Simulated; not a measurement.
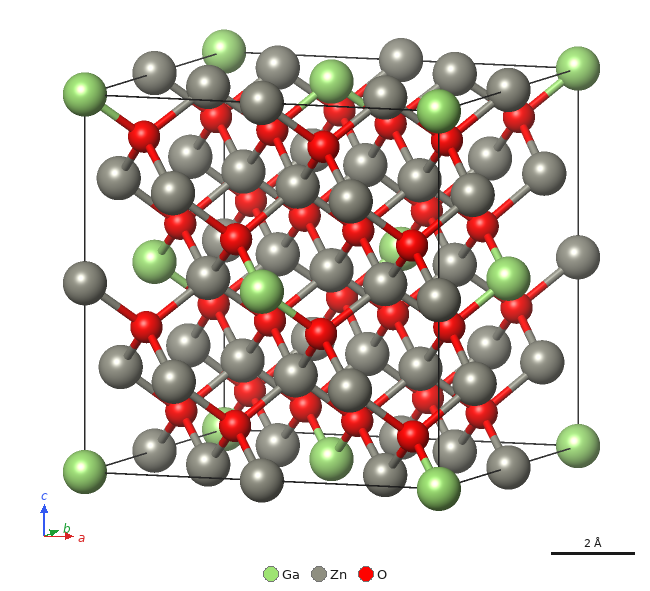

Ball-and-stick drawing of the structure, looking slightly off an axis. The edges of the conventional unit cell are marked.

Size of the cell: a = 9.24 Å, b = 9.24 Å, c = 9.24 Å, α = 90.00°, β = 90.00°, γ = 90.00°.

The composition is Zn7GaO8.

**Give the crystal system and centring.**

Face-centred cubic.

**What is the coordination of Zn?**

Four O in a tetrahedral arrangement at about 2.0 Å.

**Describe the connectivity.**

The bonds build a three-dimensional framework.

It goes back to a structure listed in the Materials Project, repeated into a supercell with a point defect put in. The atoms were relaxed in a fixed cell with DFT PBE, scalar-relativistic, plane waves, PAW.

Timing: the PBE relaxation behind this (16 atoms in its input) took 26 s (wall time) on 4 threads of Arm Neoverse V2, with a peak memory of 0.74 GiB. The host was shared, so the time is rough. The program was a development build.
